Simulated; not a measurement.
# Calculations on MoSe₂

## 1. Relaxation

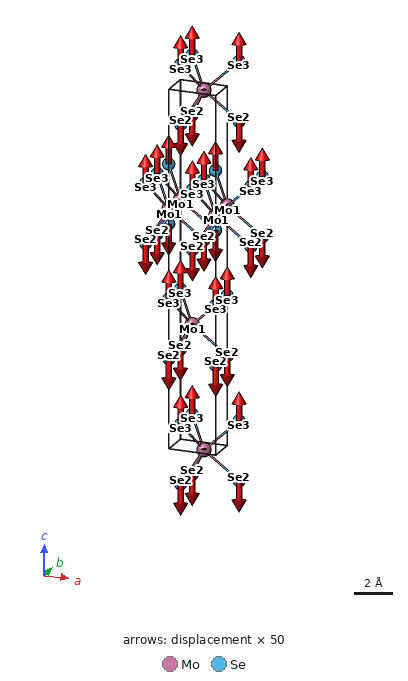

This is a relaxation of a crystal of MoSe$_{2}$ (set up in R3m) (coarse preliminary run). The starting structure is drawn; red arrows show the displacements (the part carried along by the change of the cell is left out), 50 times their true length.

The picture is a ball-and-stick view of the conventional cell (3 times the calculation's cell), seen slightly off an axis. Lengths and directions refer to the drawn axes.

All numbers below come from DFT PBEsol, scalar-relativistic, plane waves, PAW. Settings: plane-wave cutoff 420 eV; k-point mesh 6 × 6 × 6; occupations gaussian; smearing width 0.1 eV; no spin polarisation; cell and atoms relaxed; force threshold 0.05 eV/Å; at most 80 steps.

Which element moves most?

Answer. Selenium: up to 0.035 Å, against 0.003 Å for molybdenum.

What happened in the run?

Answer. The energy falls by 35.5 meV per cell of the calculation in 2 accepted moves (4 points after the start). The largest force component goes from 0.82 to 0.0063 eV/Å. Pressure: 2.88 GPa at the start and 0.01 GPa at the end. The line search rejected the trial step at point 1 of the run, counted from 0. At 1 point the geometry stayed and the basis and grid were re-selected for the new cell (energy shift of less than 0.05 meV per cell of the calculation at most each time). Se2 moves most relative to the cell: 0.035 Å along −c. By element the largest moves are Se 0.035 Å, Mo 0.003 Å. Cell: a = b 3.292 → 3.272 Å (−0.6 %), c 19.392 → 19.596 Å (+1.0 %). Volume −0.2 %. Among the contacts that change: Mo1–Se2 2.491 → 2.517 Å. Among the angles between lasting bonds that change: Se2–Mo1–Se3 80.6° → 82.7°. The space group stays R3m (No. 160). Cost: 12 s on 2 threads of Intel(R) Xeon(R) Platinum 8488C (Sapphire Rapids), on a shared host, peak memory 0.42 GiB.

## 2. Relaxation

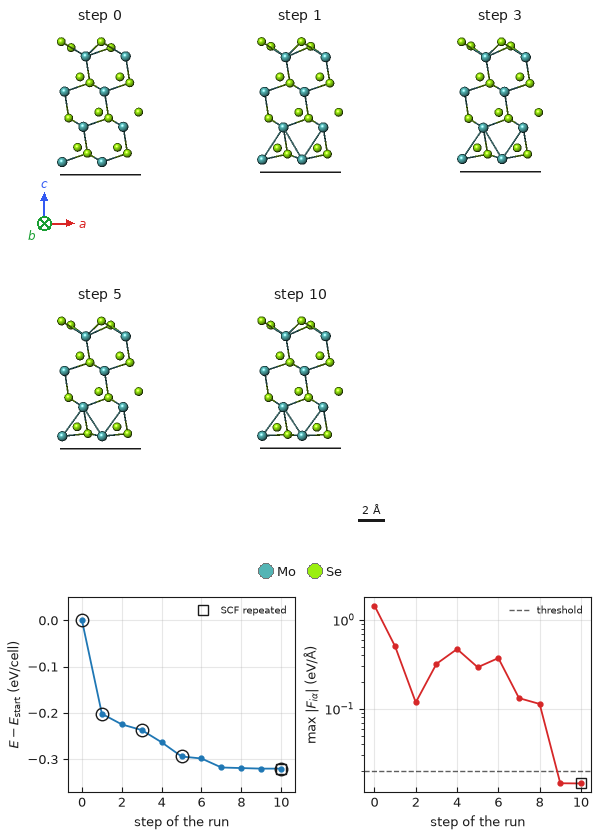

Frames of a relaxation of a slab of composition MoSe2 (cut from the R3m phase), marked on the history of the run. The picture is a ball-and-stick view of the 2 × 1 repeat of the cell, outlined in the plane, without the vacuum, seen along the b axis.

Case: (1 0 1) slab, atoms relaxed. The slab is the (1 0 1) face of MoSe2.

These are results of an electronic-structure code, DFT PBEsol, scalar-relativistic, plane waves, PAW, not measurements.

Input
```yaml
crystal:
  lattice:
    - [3.2720590885, 0.0, 0.0]
    - [-1.6360295442, 6.6328406893, 0.0]
    - [0.0, 0.0, 24.5862401271]
  atoms:
    - { symbol: Mo, position: [0.0408005388, 0.0816010775, 0.3050486761] }
    - { symbol: Se, position: [0.6749710359, 0.3499420718, 0.3334472197] }
    - { symbol: Se, position: [0.4268232647, 0.8536465294, 0.3527103881] }
    - { symbol: Mo, position: [0.5712201147, 0.1424402295, 0.419128988] }
    - { symbol: Se, position: [0.2053906119, 0.4107812238, 0.4475275317] }
    - { symbol: Se, position: [0.9572428407, 0.9144856814, 0.4667907] }
    - { symbol: Mo, position: [0.1016396907, 0.2032793814, 0.5332093] }
    - { symbol: Se, position: [0.7358101878, 0.4716203757, 0.5616078436] }
    - { symbol: Se, position: [0.4876624167, 0.9753248333, 0.580871012] }
    - { symbol: Mo, position: [0.6320592667, 0.2641185333, 0.6472896119] }
    - { symbol: Se, position: [0.2662297638, 0.5324595276, 0.6756881556] }
    - { symbol: Se, position: [0.0180819926, 0.0361639852, 0.6949513239] }
basis:
  ecutwfc: 420
kpoints:
  mp_grid: { grid: [8, 4, 1] }
hamiltonian:
  xc: pbesol
scf:
  occupations: { method: gaussian, width: 0.05 }
output:
  forces: true
  eigenvalues: true
  write_density: true
  write_potential: true
  elf: true
  volumetric_format: npy
relax:
  adjacent_minimum: "off"
  f_tol: 0.02
  max_steps: 60
efield:
  axis: 3
  dipole_correction: true
  ramp_width: 0.04
```

Run as
```bash
dft run input.yaml --threads 2 --pin off --max-ram 5120MiB --backend cpu --events-out ev --progress --plain --runs-dir out
```

What happens along the run?

Answer. The largest move relative to the layer's centre is that of Mo1, 0.42 Å along the normal (+c). By element the largest moves are Mo 0.42 Å, Se 0.21 Å. The cell stays as it was. Near-neighbour distances that change, for instance: Mo1–Mo4 3.272 → 2.830 Å, Se2–Mo4 2.516 → 2.646 Å, Se3–Mo4 2.517 → 2.631 Å, Mo1–Se2 2.516 → 2.470 Å. Bond angles that change, for instance: Se2–Mo1–Se3 135.9° → 161.8°, Mo1–Se2–Mo4 81.1° → 67.1°, Se2–Mo1–Se3 82.7° → 94.2°. The energy falls by 0.320 eV per cell of the calculation in 9 accepted moves (10 points after the start). The largest force component goes from 1.4 to 0.015 eV/Å. 1 step only repeated the SCF at the same geometry. Energy changes below include the shifts from bases selected anew. From step 0 to 1: Mo1 moves most (0.19 Å), energy −0.202 eV per cell of the calculation. From step 1 to 3: Se3 moves most (0.07 Å), energy −35.1 meV per cell of the calculation. From step 3 to 5: Mo1 moves most (0.14 Å), energy −57.1 meV per cell of the calculation. From step 5 to 10: Se2 moves most (0.08 Å), energy −26.2 meV per cell of the calculation.

## 3. A change

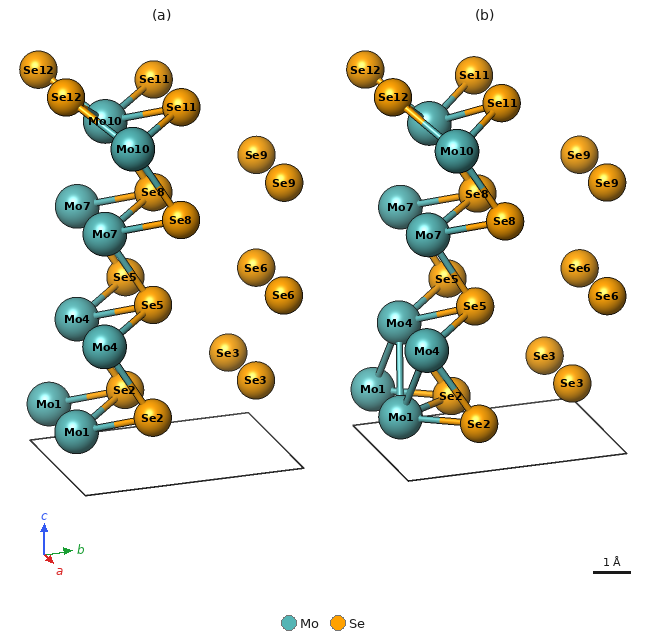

Left: a (1 0 1) slab of MoSe$_{2}$ as cut from the relaxed bulk. Right: the same structure after one change, at the same scale. The picture is a ball-and-stick view of the 2 × 1 repeat of the cell, outlined in the plane, without the vacuum, seen from a free direction.

Computed with DFT PBEsol, scalar-relativistic, plane waves, PAW. Set-up: plane-wave cutoff 420 eV; occupations gaussian; no spin polarisation. The k-mesh is chosen for each cell (12×12×12, 8×4×1). Smearing widths differ between the runs.

The atoms of the slab are relaxed at the bulk's in-plane cell.

> What does the change do?

The surface energy (mean of the two faces) falls from 1.75 to 1.63 J/m². The top spacing, between the Se and Se planes, goes from 0.47 to 0.35 Å (−25.7 %), the bottom one (Mo to Se) from 0.70 to 0.10 Å (−85.9 %). The cell stays as it was. The atom that moves furthest relative to the layer's centre is Mo1 (0.42 Å along the normal (+c)). Largest moves by element: Mo 0.42 Å, Se 0.21 Å. Among the bonded contacts that change: Mo–Mo 3.272 → 2.830 Å, Mo–Se 2.517 → 2.470 to 2.646 Å.
